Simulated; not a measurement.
# What a change does: single-point calculation on C₁₂H

System: C₁₂H (slab, 26 atoms in the cell).
Method of run 1: DFT PBE, scalar-relativistic, plane waves, PAW, PAW set soft_1, no spin polarisation.

The structure derives from an entry of the Crystallography Open Database. Text and figures count atoms from 1; the logs count them from 0 in places.

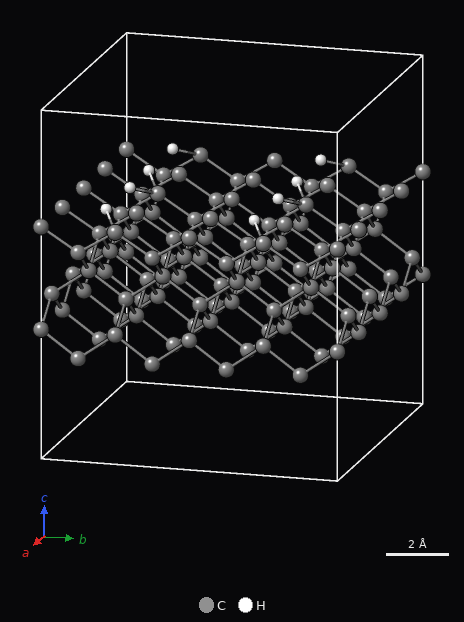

**Figure 1.** The structure as given in the input (ball-and-stick view of the 2 × 2 repeat of the cell, with the vacuum cut short, seen slightly off an axis). An atom can appear more than once, as a periodic image.

**The input, run 1**
```yaml
crystal:
  lattice:
    - [5.0509324483, 0.0, 0.0]
    - [0.0, 5.0509324483, 0.0]
    - [0.0, 0.0, 22.375493353]
  atoms:
    - { symbol: C, position: [0.0, 0.25, 0.178767008] }
    - { symbol: C, position: [0.0, 0.75, 0.178767008] }
    - { symbol: C, position: [0.5, 0.25, 0.178767008] }
    - { symbol: C, position: [0.5, 0.75, 0.178767008] }
    - { symbol: C, position: [0.0, 0.0, 0.218671699] }
    - { symbol: C, position: [0.0, 0.5, 0.218671699] }
    - { symbol: C, position: [0.5, 0.0, 0.218671699] }
    - { symbol: C, position: [0.5, 0.5, 0.218671699] }
    - { symbol: C, position: [0.25, 0.0, 0.2585763899] }
    - { symbol: C, position: [0.25, 0.5, 0.2585763899] }
    - { symbol: C, position: [0.75, 0.0, 0.2585763899] }
    - { symbol: C, position: [0.75, 0.5, 0.2585763899] }
    - { symbol: C, position: [0.25, 0.25, 0.2976014419] }
    - { symbol: C, position: [0.25, 0.75, 0.2976014419] }
    - { symbol: C, position: [0.75, 0.25, 0.2976014419] }
    - { symbol: C, position: [0.75, 0.75, 0.2976014419] }
    - { symbol: C, position: [0.0, 0.25, 0.3394883053] }
    - { symbol: C, position: [0.0, 0.75, 0.3394883053] }
    - { symbol: C, position: [0.5, 0.25, 0.3394883053] }
    - { symbol: C, position: [0.5, 0.75, 0.3394883053] }
    - { symbol: C, position: [0.0, 0.0, 0.3743154719] }
    - { symbol: C, position: [0.0, 0.5, 0.3743154719] }
    - { symbol: C, position: [0.5, 0.0, 0.3743154719] }
    - { symbol: C, position: [0.5, 0.5, 0.3743154719] }
    - { symbol: H, position: [0.7787537229, 0.375, 0.3944267603] }
    - { symbol: H, position: [1.2212462771, 0.375, 0.3944267603] }
basis:
  ecutwfc: 420
kpoints:
  mp_grid: { grid: [5, 5, 1] }
hamiltonian:
  xc: pbe
  pseudopotentials: { kind: paw, paw: { folder: soft_1 } }
scf:
  occupations: { method: gaussian, width: 0.05 }
output:
  forces: true
  eigenvalues: true
efield:
  axis: 3
  dipole_correction: true
  ramp_width: 0.04
```

Command:
```bash
dft run input.yaml --threads 2 --pin off --max-ram 6144MiB --backend cpu --events-out ev --progress --plain --runs-dir out
```

Hardware: 2 threads of Arm Neoverse N1, 98 GiB of memory available, shared host.

**Output, shortened to warnings, some set-up lines, iterations and results (run 1)**
```
Basis set: ecut = 420 eV, 11159 PW (Γ), exchange–correlation on 72×72×300 points (8 copies of the dense FFT grid, shifted against one another)
Symmetry: 2 space group operations
k-points: 9 of 25 (time reversal used)
Initial density: superposition of atomic densities (neutral atoms: chi_scale 0, normalization atom)
[...]
SCF iter   1: F=—  HF=-6030.535770 eV  |F-HF|=—  |Δ(HF+E_count)|=         —  Δρ=6.41e-2  dr2=1.78e1  ethr=3.10e-3  p=0.000 e·Å  D=1.73e-7 V/Å  ΔV_dip=-0.00 eV  …
SCF iter   2: F=—  HF=-6025.157055 eV  |F-HF|=—  |Δ(HF+E_count)|=    5.38e0  Δρ=1.64e-2  dr2=1.28e0  ethr=3.10e-3  p=0.152 e·Å  D=4.80e-2 V/Å  ΔV_dip=-1.07 eV  …
SCF iter   3: F=—  HF=-6024.999953 eV  |F-HF|=—  |Δ(HF+E_count)|=   1.57e-1  Δρ=8.29e-3  dr2=6.60e-1  ethr=1.31e-3  p=0.121 e·Å  D=3.85e-2 V/Å  ΔV_dip=-0.86 eV  …
SCF iter   4: F=—  HF=-6024.931128 eV  |F-HF|=—  |Δ(HF+E_count)|=   6.88e-2  Δρ=3.45e-3  dr2=1.16e-1  ethr=6.74e-4  p=0.128 e·Å  D=4.06e-2 V/Å  ΔV_dip=-0.91 eV  …
SCF iter   5: F=—  HF=-6024.922172 eV  |F-HF|=—  |Δ(HF+E_count)|=   8.96e-3  Δρ=6.90e-4  dr2=3.91e-3  ethr=1.18e-4  p=0.138 e·Å  D=4.36e-2 V/Å  ΔV_dip=-0.98 eV  …
SCF iter   6: F=—  HF=-6024.922564 eV  |F-HF|=—  |Δ(HF+E_count)|=   3.92e-4  Δρ=3.06e-4  dr2=7.22e-4  ethr=3.99e-6  p=0.142 e·Å  D=4.49e-2 V/Å  ΔV_dip=-1.01 eV  …
SCF iter   7: F=—  HF=-6024.922772 eV  |F-HF|=—  |Δ(HF+E_count)|=   2.08e-4  Δρ=1.15e-4  dr2=1.15e-4  ethr=7.37e-7  p=0.144 e·Å  D=4.57e-2 V/Å  ΔV_dip=-1.02 eV  …
SCF iter   8: F=—  HF=-6024.922783 eV  |F-HF|=—  |Δ(HF+E_count)|=   1.09e-5  Δρ=4.34e-5  dr2=1.56e-5  ethr=1.17e-7  p=0.145 e·Å  D=4.60e-2 V/Å  ΔV_dip=-1.03 eV  …
SCF iter   9: F=—  HF=-6024.923134 eV  |F-HF|=—  |Δ(HF+E_count)|=   3.51e-4  Δρ=2.21e-5  dr2=5.23e-6  ethr=1.59e-8  p=0.145 e·Å  D=4.61e-2 V/Å  ΔV_dip=-1.03 eV  …
SCF iter  10: F=—  HF=-6024.923136 eV  |F-HF|=—  |Δ(HF+E_count)|=   2.22e-6  Δρ=9.04e-6  dr2=1.08e-6  ethr=5.33e-9  p=0.145 e·Å  D=4.61e-2 V/Å  ΔV_dip=-1.03 eV  …
SCF iter  11: F=—  HF=-6024.923137 eV  |F-HF|=—  |Δ(HF+E_count)|=   7.46e-7  Δρ=5.21e-6  dr2=3.04e-7  ethr=1.10e-9  p=0.145 e·Å  D=4.61e-2 V/Å  ΔV_dip=-1.03 eV  …
SCF iter  12: F=-6024.923137 eV  HF=-6024.923137 eV  |F-HF|=1.16e-7  |Δ(HF+E_count)|=   2.64e-7  Δρ=2.74e-6  dr2=7.04e-8  ethr=1.02e-10  p=0.145 e·Å  D=4.61e-2 V/Å  …
SCF 1 converged in 12 iterations: F = -6024.923137 eV  dr2 = 7.04e-8
SCF converged after 12 iterations
Free energy (F): -6024.923137 eV
Harris-Foulkes:  -6024.923137 eV  (|F-HF|=1.16e-7)
Internal energy: -6024.915912 eV  (E = F + TS)
E sigma→0 (E₀):  -6024.919525 eV
Entropy (-TS):   -0.007226 eV (-0.278 meV/atom)
Fermi energy:    -2.019651 eV
Dipole field:    D = 0.046078 V/Å  (p = 0.145362 e·Å, saw-weighted, corrected)
Work function:   Φ+ = 6.4752 eV   Φ− = 7.5062 eV
Levels:          The Fermi level and band energies are counted from a zero that moves with the ramp; work functions are not
--- Per-component energies (eV) ---
  E_band       = -997.741338
  E_kinetic    = 2101.190079
  E_local      = -73708.453445  (includes V_loc(G=0)·N_el)
  E_nonlocal   = 561.681917
  E_hartree    = 35813.193407
  E_xc         = -1135.895375
  E_vxc        = -1400.824227  (∫ρ·V_xc dr)
  E_paw        = -2393.862855  (= ΣΔE_a)
  E_vpaw       = -178.372472  (= ΣTr[D̂ρ^β])
  E_aug_tail   = -0.001082  (compensation charges beyond the density's cutoff)
  E_efield     = 0.003349  (sawtooth field / dipole correction)
  E_vefield    = 0.644816  (∫n·V_field dr)
  E_ewald      = 32737.228093
  E_smearing   = -0.007226  (= −TS)
  E_closure    = -0.000000  (closes the sum)
  Σ components = -6024.923137   (vs F -6024.923137, Δ=0.00e0)
--- Forces (eV/Å), atoms counted from 1 ---
  atom   1  C      0.00000000     0.02147372     2.20332389
  atom   2  C      0.00000000    -0.02783371     2.19378463
  atom   3  C      0.00000000     0.03785502     2.23737447
  atom   4  C      0.00000000    -0.04660353     2.23350310
  atom   5  C      0.00000000    -0.00375516    -2.49988063
  atom   6  C      0.00000000     0.00372514    -2.50371096
  atom   7  C      0.00000000    -0.02608696    -2.52407110
  atom   8  C      0.00000000     0.00371446    -2.56613334
  atom   9  C      0.09674837     0.01941142     0.12850772
  atom  10  C      0.03233095    -0.04224988     0.20258308
  atom  11  C     -0.09674837     0.01941142     0.12850772
  atom  12  C     -0.03233095    -0.04224988     0.20258308
  atom  13  C     -0.14162443    -0.24945912    -0.30533290
  atom  14  C     -0.14246658    -0.13892605     0.22037445
  atom  15  C      0.14162443    -0.24945912    -0.30533290
  atom  16  C      0.14246658    -0.13892605     0.22037445
  atom  17  C      0.00000000    -1.04705683    -3.10190777
  atom  18  C      0.00000000     0.52050959    -0.34248204
  atom  19  C      0.00000000    -0.39539062    -1.36963329
  atom  20  C      0.00000000     0.26889285    -0.11912769
  atom  21  C      0.00000000     0.13537945     0.33386711
  atom  22  C      0.00000000    -3.52000467     1.49982794
  atom  23  C      0.00000000     0.15140142     0.19928034
  atom  24  C      0.00000000    -1.69796420     0.75284043
[...]
```

The input of run 2 differs as follows (lines with − go, lines with + come):
```diff
-  occupations: { method: gaussian, width: 0.05 }
+  occupations: { method: fixed }
+  max_iter: 80
```

Predict how the results change.

The total energy of run 2 is 0.9 meV per atom higher, which comes with the changed settings and measures no stability. The largest force goes from 3.826 to 3.857 eV/Å. The SCF takes 16 iterations against 12. On the same kind of shared host run 2 took about 1.5 times as long.

**Output, shortened to warnings, some set-up lines, iterations and results (run 2)**
```
Basis set: ecut = 420 eV, 11159 PW (Γ), exchange–correlation on 72×72×300 points (8 copies of the dense FFT grid, shifted against one another)
Symmetry: 2 space group operations
k-points: 9 of 25 (time reversal used)
Initial density: superposition of atomic densities (neutral atoms: chi_scale 0, normalization atom)
[...]
SCF iter   1: F=—  HF=-6030.533422 eV  |F-HF|=—  |Δ(HF+E_count)|=         —  Δρ=6.42e-2  dr2=1.80e1  ethr=3.10e-3  p=0.000 e·Å  D=1.73e-7 V/Å  ΔV_dip=-0.00 eV  …
SCF iter   2: F=—  HF=-6026.310765 eV  |F-HF|=—  |Δ(HF+E_count)|=    4.22e0  Δρ=3.74e-2  dr2=2.76e1  ethr=3.10e-3  p=-0.048 e·Å  D=-1.52e-2 V/Å  ΔV_dip=0.34 eV  …
SCF iter   3: F=—  HF=-6029.019876 eV  |F-HF|=—  |Δ(HF+E_count)|=    2.71e0  Δρ=4.71e-2  dr2=1.07e2  ethr=3.10e-3  p=0.488 e·Å  D=1.55e-1 V/Å  ΔV_dip=-3.46 eV  …
SCF iter   4: F=—  HF=-6025.510266 eV  |F-HF|=—  |Δ(HF+E_count)|=    3.51e0  Δρ=2.17e-2  dr2=3.64e0  ethr=3.10e-3  p=0.129 e·Å  D=4.08e-2 V/Å  ΔV_dip=-0.91 eV  …
SCF iter   5: F=—  HF=-6025.043585 eV  |F-HF|=—  |Δ(HF+E_count)|=   4.67e-1  Δρ=1.19e-2  dr2=1.62e0  ethr=3.10e-3  p=0.161 e·Å  D=5.11e-2 V/Å  ΔV_dip=-1.14 eV  …
[... 7 lines ...]
SCF iter  13: F=—  HF=-6024.899682 eV  |F-HF|=—  |Δ(HF+E_count)|=   7.98e-5  Δρ=7.11e-5  dr2=3.20e-5  ethr=9.62e-8  p=0.132 e·Å  D=4.19e-2 V/Å  ΔV_dip=-0.94 eV  …
SCF iter  14: F=—  HF=-6024.899685 eV  |F-HF|=—  |Δ(HF+E_count)|=   3.32e-6  Δρ=2.01e-5  dr2=3.98e-6  ethr=3.26e-8  p=0.132 e·Å  D=4.20e-2 V/Å  ΔV_dip=-0.94 eV  …
SCF iter  15: F=—  HF=-6024.899687 eV  |F-HF|=—  |Δ(HF+E_count)|=   1.11e-6  Δρ=9.94e-6  dr2=4.10e-7  ethr=4.07e-9  p=0.132 e·Å  D=4.19e-2 V/Å  ΔV_dip=-0.94 eV  …
SCF iter  16: F=-6024.899687 eV  HF=-6024.899687 eV  |F-HF|=7.93e-9  |Δ(HF+E_count)|=   1.12e-7  Δρ=2.54e-6  dr2=2.93e-8  ethr=1.02e-10  p=0.132 e·Å  D=4.19e-2 V/Å  …
SCF 1 converged in 16 iterations: F = -6024.899687 eV  dr2 = 2.93e-8
SCF converged after 16 iterations
Stability not checked: this state was not tested for a lower state beside it, because the mixer in use, unlike msr1, does not test its closes by its own steps (another_mixer; see scf.mixing.algorithm and scf.lower_state_search)
Free energy (F): -6024.899687 eV
Harris-Foulkes:  -6024.899687 eV  (|F-HF|=7.93e-9)
Internal energy: -6024.899687 eV  (E = F + TS)
E sigma→0 (E₀):  -6024.899687 eV
Fermi energy:    -1.944884 eV
Dipole field:    D = 0.041996 V/Å  (p = 0.132483 e·Å, saw-weighted, corrected)
Work function:   Φ+ = 6.4421 eV   Φ− = 7.3817 eV
Levels:          The Fermi level and band energies are counted from a zero that moves with the ramp; work functions are not
--- Per-component energies (eV) ---
  E_band       = -996.740075
  E_kinetic    = 2101.280653
  E_local      = -73709.569320  (includes V_loc(G=0)·N_el)
  E_nonlocal   = 561.704966
  E_hartree    = 35814.237299
  E_xc         = -1135.916274
  E_vxc        = -1400.851375  (∫ρ·V_xc dr)
  E_paw        = -2393.866804  (= ΣΔE_a)
  E_vpaw       = -178.376751  (= ΣTr[D̂ρ^β])
  E_aug_tail   = -0.001082  (compensation charges beyond the density's cutoff)
  E_efield     = 0.002782  (sawtooth field / dipole correction)
  E_vefield    = 0.587144  (∫n·V_field dr)
  E_ewald      = 32737.228093
  E_smearing   = -0.000000  (= −TS)
  E_closure    = -0.000000  (closes the sum)
  Σ components = -6024.899687   (vs F -6024.899687, Δ=0.00e0)
--- Forces (eV/Å), atoms counted from 1 ---
  atom   1  C      0.00000000     0.00731599     2.22904251
  atom   2  C      0.00000000    -0.01182030     2.20983019
  atom   3  C      0.00000000     0.02164317     2.25958136
  atom   4  C      0.00000000    -0.02830509     2.24767015
  atom   5  C      0.00000000    -0.00611344    -2.51449344
  atom   6  C      0.00000000     0.00506805    -2.48297785
  atom   7  C      0.00000000    -0.03093555    -2.53796391
  atom   8  C      0.00000000     0.00672698    -2.55560066
  atom   9  C      0.09280618     0.01971663     0.10754133
  atom  10  C      0.02546594    -0.04555864     0.18236580
  atom  11  C     -0.09280618     0.01971663     0.10754133
  atom  12  C     -0.02546594    -0.04555864     0.18236580
  atom  13  C     -0.12940869    -0.29099599    -0.27916668
  atom  14  C     -0.12954110    -0.10314902     0.24381217
  atom  15  C      0.12940869    -0.29099599    -0.27916668
  atom  16  C      0.12954110    -0.10314902     0.24381217
  atom  17  C      0.00000000    -1.02657814    -3.08200293
  atom  18  C      0.00000000     0.48707671    -0.32970990
  atom  19  C      0.00000000    -0.39836858    -1.37383369
  atom  20  C      0.00000000     0.25819441    -0.12706979
  atom  21  C      0.00000000     0.13263017     0.25091858
[...]
```

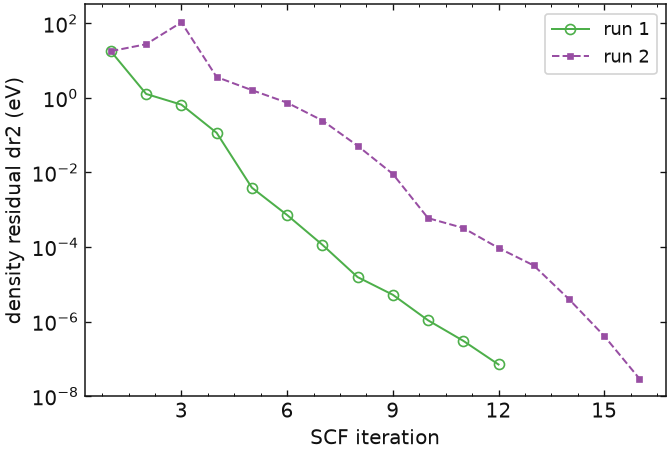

**Figure 2.** Convergence of the two runs: density residual dr2 against the SCF iteration. Run 1 takes 12 iterations in all, and run 2 takes 16.

**The two runs side by side**

```csv
quantity,run 1,run 2
outcome,converged,converged
free energy per atom (eV),−231.7278,−231.7269
gap on the mesh (eV),0.00,0.00
work function (eV),6.48,–
largest force (eV/Å),3.826,3.857
SCF iterations,12,16
irreducible k-points,9,9
plane waves at Γ,11159,11159
wall time (shared host),43 s,63 s
```

For run 2: This input holds a deliberate fault: fixed occupations whatever the gap (`scf.occupations`). It hardly changed the energy here: the run converged to that of the sound run within 1 meV per atom. Warnings: filled and empty bands overlap.
